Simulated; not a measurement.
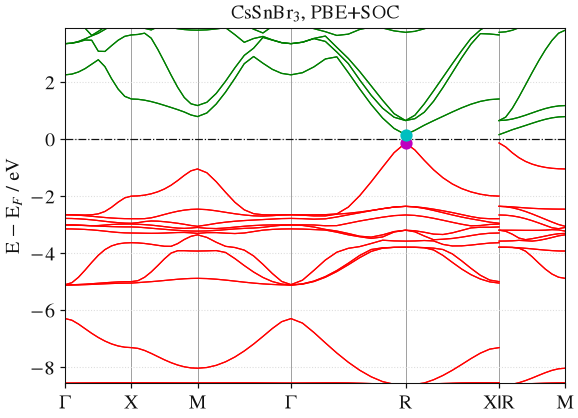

Band structure of CsSnBr$_{3}$, space group Pm-3m (No. 221), 5 atoms in the cell. Computed with an electronic-structure code: DFT PBE, spin-orbit coupling, plane waves, PAW, 6×6×6 k mesh, 420 eV cutoff. Energies are counted from the Fermi level.

A semiconductor. The gap along this path is 0.29 eV and direct: both edges lie at R. The top valence band spans 2.5 eV and the lowest conduction band 2.7 eV. The direct gaps are 3.40 eV at X, 4.90 eV at Γ and 1.83 eV at M.

Run time: the PBE single point with spin-orbit coupling behind this took 43 s (wall time) on one thread of AMD EPYC 9R45 (Zen 5). Shared host; development build.
